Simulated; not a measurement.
# Calculations on HfS2

**1. Relaxation**

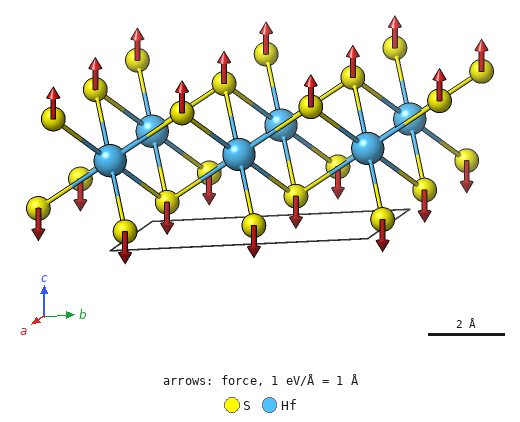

Starting geometry of a slab of composition HfS$_{2}$ with the computed forces as red arrows. The picture is a ball-and-stick view of the 1 × 2 repeat of the cell, outlined in the plane, without the vacuum, seen slightly off an axis.

Case: biaxial strain -0.040, atoms relaxed.

The calculation used an electronic-structure code, DFT PBE+D3(BJ), scalar-relativistic, plane waves, PAW. Set-up: plane-wave cutoff 420 eV; k-point mesh 9 × 9 × 1; occupations gaussian; smearing width 0.02 eV; no spin polarisation; atoms relaxed in a fixed cell; force threshold 0.01 eV/Å; at most 40 steps.

> Is this structure relaxed? If not, where do the atoms go?

It isn't relaxed: the largest force vector, on S atoms, is 0.90 eV/Å. The atoms end up moving mostly along the starting forces (cosine between the two patterns 1.00). The largest moves relative to the structure's centre, 0.063 Å, are those of S atoms. Hf stays in place. The cell stays as it was. Among the contacts that change: Hf–S 2.478 → 2.515 Å. The energy falls by 55.8 meV per cell of the calculation in 3 accepted moves (4 points after the start). The largest force component goes from 0.9 to 0.001 eV/Å. 1 step only repeated the SCF at the same geometry.

**2. Relaxation**

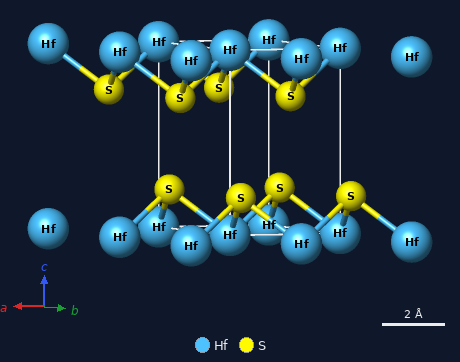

This is the input geometry for a relaxation of crystalline HfS₂ (set up in P-3m1). A ball-and-stick model of the cell of the calculation, repeated 2 × 2 × 1 with one cell outlined, seen from a free direction.

The calculation used DFT PBE+D3(BJ), scalar-relativistic, plane waves, PAW.

The input:
```yaml
crystal:
  lattice:
    - [3.63966418, 0.0, 0.0]
    - [-1.81983209, 3.1520416411, 0.0]
    - [0.0, 0.0, 6.05556247]
  atoms:
    - { symbol: Hf, position: [0.0, 0.0, 0.0] }
    - { symbol: S, position: [0.66666667, 0.33333333, 0.76395205] }
    - { symbol: S, position: [0.33333333, 0.66666667, 0.23604795] }
basis:
  ecutwfc: 420
kpoints:
  mp_grid: { grid: [9, 9, 6] }
hamiltonian:
  xc: pbe
  dispersion: d3bj
scf:
  occupations: { method: gaussian, width: 0.02 }
output:
  forces: true
  stress: true
  eigenvalues: true
  write_density: true
  write_potential: true
  elf: true
  volumetric_format: npy
relax:
  adjacent_minimum: "off"
  f_tol: 0.005
  max_steps: 80
  cell: { stress_tol: 0.05 }
```

Command:
```bash
dft run input.yaml --threads 1 --pin off --max-ram 3072MiB --backend cpu --events-out ev --progress --plain --runs-dir out
```

> Predict the outcome.

The energy falls by 9.4 meV per atom in 4 accepted moves (7 points after the start). Largest force component: 0.23 eV/Å at the start, 0.00075 eV/Å at the end. Pressure: −0.51 GPa at the start and −0.01 GPa at the end. The line search rejected the trial steps at points 1, 5 of the run, counted from 0. At 1 point the geometry stayed and the basis and grid were re-selected for the new cell (energy shift of 0.2 meV per atom at most each time). The largest moves relative to the cell, 0.094 Å, are those of S2 and S3. S2 goes along −c. Hf stays in place. The volume changes by −6.5 %, with a = b 3.640 → 3.606 Å (−0.9 %), c 6.056 → 5.770 Å (−4.7 %). The space group stays P-3m1 (No. 164). The run took of the order of 50 core-seconds on a shared host.

Step by step:

```csv
step,"E − E(0), meV/atom","largest force component, eV/Å","pressure, GPa","volume, Å³/atom",note
0,0.00,0.2294,-0.51,23.157,
1,2.69,0.4952,-0.52,21.222,rejected
2,-6.91,0.0389,-0.49,22.416,
3,-9.49,0.0223,-0.04,21.714,
4,-9.62,0.0053,-0.08,21.686,
5,-9.61,0.0241,0.16,21.636,rejected
6,-9.63,0.0006,-0.01,21.663,
7,-9.44,0.0008,-0.01,21.663,"same geometry, new basis"
```

After the run, drawn alike:

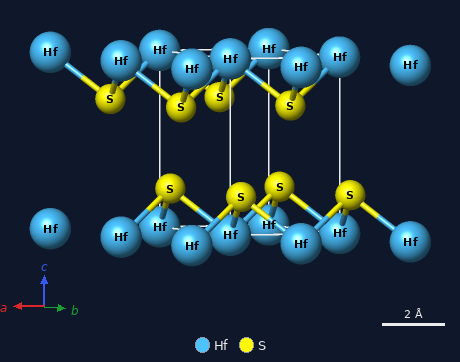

**3. A change**

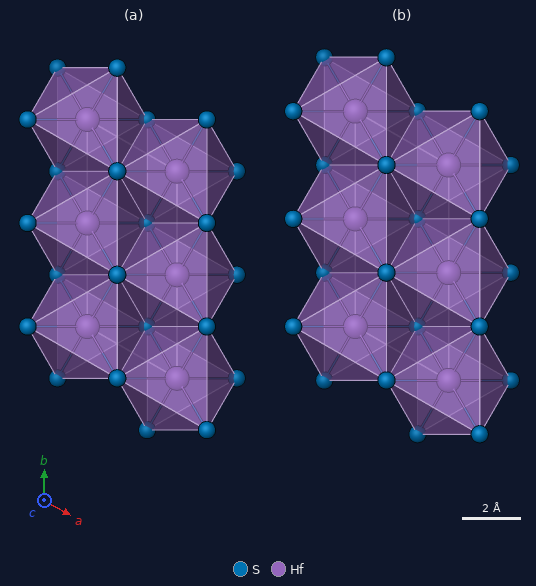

Left: a slab of composition HfS$_{2}$ (cut from the P-3m1 phase). Right: the same structure after one change, at the same scale. The picture is a polyhedral view of the 1 × 2 repeat of the cell, outlined in the plane, without the vacuum, seen along the c axis.

Level of theory: DFT PBE+D3(BJ), scalar-relativistic, plane waves, PAW. Set-up: plane-wave cutoff 420 eV; k-point mesh 9 × 9 × 1; occupations gaussian; smearing width 0.02 eV; no spin polarisation.

What was changed?

Answer. The sheet is strained in its plane (biaxially) by +4.0 %. The atoms are relaxed.

What does the change do?

Answer. In the plane the drawn cell goes a 3.618 → 3.763 Å (+4.0 %), b 7.237 → 7.526 Å (+4.0 %). The largest moves relative to the cell and the layer's centre, 0.067 Å, are those of S atoms. Hf stays in place. Near-neighbour distances before and after: Hf–S 2.546 → 2.578 Å. The space group stays P-3m1 (No. 164). Energy change: +33.9 meV per atom.

**4. Series**

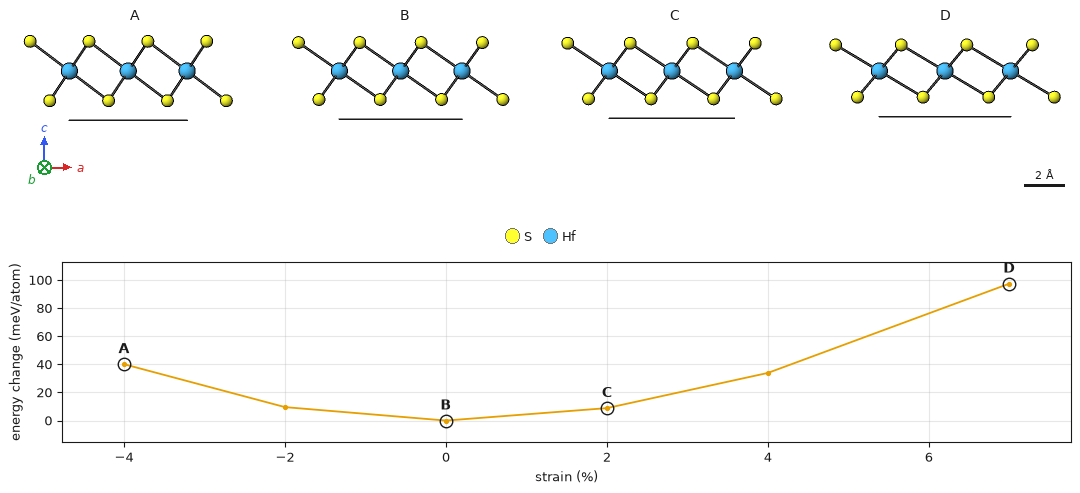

Members of a series of calculations on a slab of composition HfS$_{2}$ (cut from the P-3m1 phase), marked on the first curve. A ball-and-stick model of the 2 × 2 repeat of the cell, outlined in the plane, without the vacuum, seen along the b axis.

Level of theory: DFT PBE+D3(BJ), scalar-relativistic, plane waves, PAW. Set-up: plane-wave cutoff 420 eV; k-point mesh 9 × 9 × 1; occupations gaussian; smearing width 0.02 eV; no spin polarisation.

Describe the series.

A sheet under strain in its plane, biaxially. A (strain −4.0 %): energy change 40.1 meV/atom. B (strain 0.0 %): energy change 0.0 meV/atom. C (strain 2.0 %): energy change 8.9 meV/atom. D (strain 7.0 %): energy change 97.4 meV/atom. The rest compares A with D. In the plane the drawn cell goes a 6.947 → 7.743 Å (+11.5 %), b 6.947 → 7.743 Å (+11.5 %). Among the bonded contacts that change: Hf–S 2.515 → 2.603 Å.

Hardware used for the timed run behind this: one thread of Arm Neoverse V2. The machine was shared, and the program was a development build.
